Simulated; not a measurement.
A series of calculations on Zr7InO16 and related structures

### Relaxation

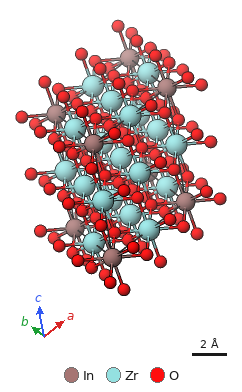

This is the input geometry for a relaxation of a defect cell of composition Zr₇InO₁₆ (cell charge −1). A ball-and-stick model of the cell of the calculation, seen slightly off an axis.

Method: DFT, PBE, plane-wave PAW, default files, scalar-relativistic.

Input
```yaml
crystal:
  lattice:
    - [0.0, 5.07, 5.07]
    - [5.07, 0.0, 5.07]
    - [5.07, 5.07, 0.0]
  atoms:
    - { symbol: In, position: [0.0, 0.0, 0.0] }
    - { symbol: Zr, position: [0.0, 0.0, 0.5] }
    - { symbol: Zr, position: [0.0, 0.5, 0.0] }
    - { symbol: Zr, position: [0.0, 0.5, 0.5] }
    - { symbol: Zr, position: [0.5, 0.0, 0.0] }
    - { symbol: Zr, position: [0.5, 0.0, 0.5] }
    - { symbol: Zr, position: [0.5, 0.5, 0.0] }
    - { symbol: Zr, position: [0.5, 0.5, 0.5] }
    - { symbol: O, position: [0.125, 0.125, 0.125] }
    - { symbol: O, position: [0.125, 0.125, 0.625] }
    - { symbol: O, position: [0.125, 0.625, 0.125] }
    - { symbol: O, position: [0.125, 0.625, 0.625] }
    - { symbol: O, position: [0.625, 0.125, 0.125] }
    - { symbol: O, position: [0.625, 0.125, 0.625] }
    - { symbol: O, position: [0.625, 0.625, 0.125] }
    - { symbol: O, position: [0.625, 0.625, 0.625] }
    - { symbol: O, position: [0.375, 0.375, 0.375] }
    - { symbol: O, position: [0.375, 0.375, 0.875] }
    - { symbol: O, position: [0.375, 0.875, 0.375] }
    - { symbol: O, position: [0.375, 0.875, 0.875] }
    - { symbol: O, position: [0.875, 0.375, 0.375] }
    - { symbol: O, position: [0.875, 0.375, 0.875] }
    - { symbol: O, position: [0.875, 0.875, 0.375] }
    - { symbol: O, position: [0.875, 0.875, 0.875] }
total_charge: -1
kpoints:
  mp_grid: { grid: [3, 3, 3] }
scf:
  occupations: { method: fermi_dirac, width: 0.01 }
hamiltonian:
  xc: pbe
  pseudopotentials: { kind: paw }
output:
  forces: true
  stress: true
  populations: true
  efg:
    quadrupole_moments_barn: { In: 0.772, Zr: -0.176, O: -0.02558 }
    contact_densities: true
relax:
  f_tol: 0.03
  max_steps: 40
```

Launched with:
```bash
dft run input.yaml --threads 1 --pin off --max-ram 3072MiB --backend cpu --events-out ev --progress --plain --runs-dir out
```

### Where does the relaxation end?

The largest moves, 0.054 Å, are those of 8 atoms (O9, O10, O11, O13 and others). O10 goes along [1 1 −3]. Zr and In stay in place. The lattice vectors keep their values. Near-neighbour distances that change, for instance: In1–O10 2.195 → 2.249 Å, Zr2–O10 2.195 → 2.178 Å, Zr2–O12 2.195 → 2.202 Å. Over 2 geometry steps the energy falls by 0.243 eV per cell of the calculation. The largest force component goes from 0.62 to 0.028 eV/Å. Cost: 25 s on 1 thread of Arm Neoverse V2 (shared host), peak memory 0.64 GiB.

The end point in the same view:

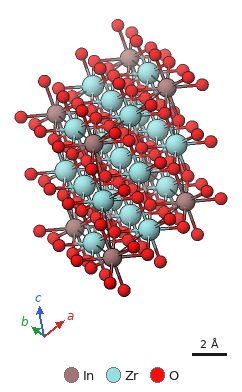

Limits of the set-up: the periodic images lie only 7.2 Å apart, so the values are limited by the cell's size; the cell is charged, on a uniform background, and energies carry no finite-size correction.

### Relaxation

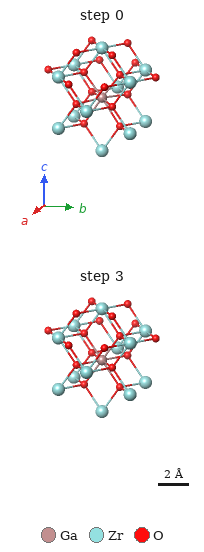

The structure of a defect cell of composition Zr7GaO16 before (top) and after (bottom) a relaxation, at one scale.

The picture is a ball-and-stick view of the atoms within 4.2 Å of the atom that moves most (axes of the conventional cell (2 times the calculation's cell)), seen slightly off an axis. Lengths and directions refer to the drawn axes.

The calculation used DFT, PBE, plane-wave PAW, default files, scalar-relativistic.

The input:
```yaml
crystal:
  lattice:
    - [0.0, 5.07, 5.07]
    - [5.07, 0.0, 5.07]
    - [5.07, 5.07, 0.0]
  atoms:
    - { symbol: Ga, position: [0.0, 0.0, 0.0167362552], spin: 1.0 }
    - { symbol: Zr, position: [0.0, 0.0, 0.5] }
    - { symbol: Zr, position: [0.0, 0.5, 0.0] }
    - { symbol: Zr, position: [0.0, 0.5, 0.5] }
    - { symbol: Zr, position: [0.5, 0.0, 0.0] }
    - { symbol: Zr, position: [0.5, 0.0, 0.5] }
    - { symbol: Zr, position: [0.5, 0.5, 0.0] }
    - { symbol: Zr, position: [0.5, 0.5, 0.5] }
    - { symbol: O, position: [0.125, 0.125, 0.125] }
    - { symbol: O, position: [0.125, 0.125, 0.625] }
    - { symbol: O, position: [0.125, 0.625, 0.125] }
    - { symbol: O, position: [0.125, 0.625, 0.625] }
    - { symbol: O, position: [0.625, 0.125, 0.125] }
    - { symbol: O, position: [0.625, 0.125, 0.625] }
    - { symbol: O, position: [0.625, 0.625, 0.125] }
    - { symbol: O, position: [0.625, 0.625, 0.625] }
    - { symbol: O, position: [0.375, 0.375, 0.375] }
    - { symbol: O, position: [0.375, 0.375, 0.875] }
    - { symbol: O, position: [0.375, 0.875, 0.375] }
    - { symbol: O, position: [0.375, 0.875, 0.875] }
    - { symbol: O, position: [0.875, 0.375, 0.375] }
    - { symbol: O, position: [0.875, 0.375, 0.875] }
    - { symbol: O, position: [0.875, 0.875, 0.375] }
    - { symbol: O, position: [0.875, 0.875, 0.875] }
magnetization:
  spin_polarized: true
kpoints:
  mp_grid: { grid: [3, 3, 3] }
scf:
  occupations: { method: fermi_dirac, width: 0.01 }
hamiltonian:
  xc: pbe
  pseudopotentials: { kind: paw }
output:
  forces: true
  stress: true
  populations: true
  efg:
    quadrupole_moments_barn: { Ga: 0.107, Zr: -0.176, O: -0.02558 }
    contact_densities: true
  write_density: true
  write_potential: true
  elf: true
  volumetric_format: npy
relax:
  f_tol: 0.03
  max_steps: 40
```

Command:
```bash
dft run input.yaml --threads 1 --pin off --max-ram 3072MiB --backend cpu --events-out ev --progress --plain --runs-dir out
```

Q: Summarise the run.

A: The atom that moves furthest is Ga1 (0.11 Å along −c). Largest moves by element: Ga 0.11 Å, O 0.02 Å, Zr 0.01 Å. The cell doesn't change. Among the contacts that change: Ga1–O10 2.294 → 2.189 Å, Ga1–O23 2.099 → 2.177 Å, Ga1–O11 2.199 → 2.183 Å. Bond angles that change, for instance: Ga1–O13–Zr6 106.8° → 109.6°, Ga1–O13–Zr5 112.2° → 109.9°, Ga1–O9–Zr2 107.6° → 109.7°. The energy falls by 37.3 meV per cell of the calculation in 3 geometry steps. The largest force component goes from 0.38 to 0.0053 eV/Å. The program noted that the starting moments weren't kept. The run took 6.6 min on 1 thread of Arm Neoverse V1, on a shared host, peak memory 1 GiB.

Limits of the set-up: the periodic images lie only 7.2 Å apart, so the values are limited by the cell's size.

### Defect

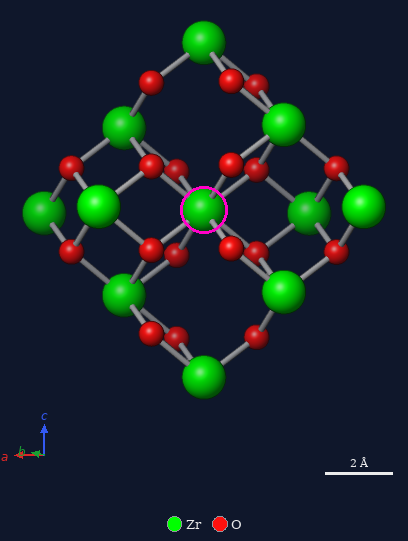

Perfect ZrO2. Style: ball-and-stick. Shown: the atoms within 5.4 Å of one point, in a slice 3.4 Å thick across the line of sight, from a free direction.

These are results of DFT, PBE, plane-wave PAW, default files, scalar-relativistic, not measurements. Set-up: plane-wave cutoff 420 eV; k-point mesh 3 × 3 × 3; occupations fermi dirac; smearing width 0.01 eV; no spin polarisation. A uniform background neutralises the charged cell. The axes drawn are those of the host's conventional cell.

A zirconium atom is replaced by yttrium at the ringed place, in charge state −1. The supercell has 24 sites, and the atoms are relaxed at the host's cell.

### Predict the relaxed surroundings of the defect.

In the host the Zr atom has 8 O at 2.20 Å; the Y atom ends with 8 O at 2.28 Å. Of the host's atoms, an oxygen atom moves furthest from its site, by 0.08 Å. Relaxing the atoms from the host's sites lowers the energy by 0.60 eV.

The relaxed defect, seen from the same direction:

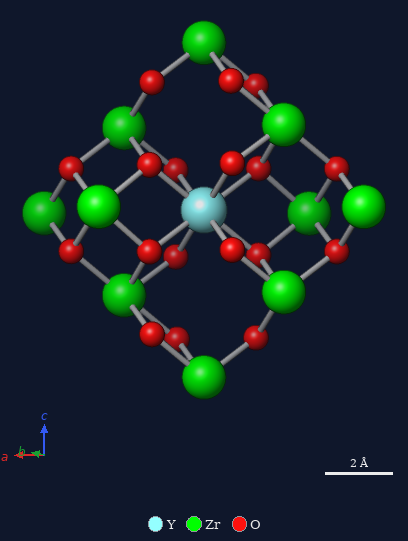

Limits of the set-up: the periodic images lie only 7.2 Å apart, so the values are limited by the cell's size; the cell is charged, on a uniform background, and energies carry no finite-size correction.

### Defect

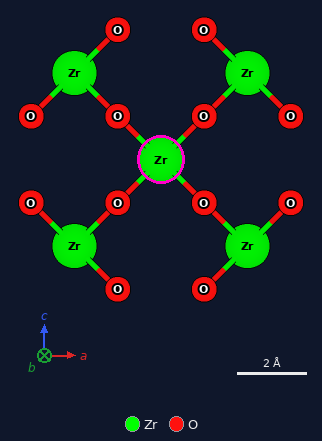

Perfect ZrO2. The picture is a ball-and-stick view of the atoms within 4.6 Å of one point, in a slice 3.4 Å thick across the line of sight, seen along the b axis.

Method: DFT, PBE, plane-wave PAW, default files, scalar-relativistic. Settings: plane-wave cutoff 420 eV; k-point mesh 3 × 3 × 3; occupations fermi dirac; smearing width 0.01 eV; collinear spin. The axes drawn are those of the host's conventional cell.

A zirconium atom is replaced by niobium at the ringed place, in charge state 0. The supercell has 24 sites, and the atoms are relaxed at the host's cell.

How do the neighbours respond?

Answer. In the host the Zr atom has 8 O at 2.20 Å; the Nb atom ends with 8 O at 2.17 Å. The cell's net moment is 1.00 μB. Relaxing the atoms from the host's sites lowers the energy by 0.04 eV.

The relaxed defect, seen from the same direction:

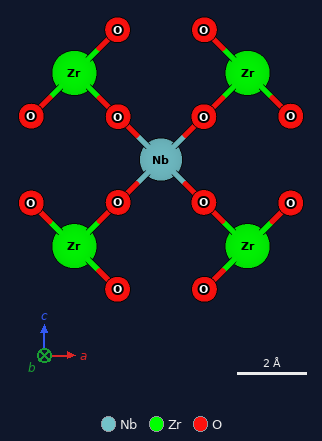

Limits of the set-up: the periodic images lie only 7.2 Å apart, so the values are limited by the cell's size.
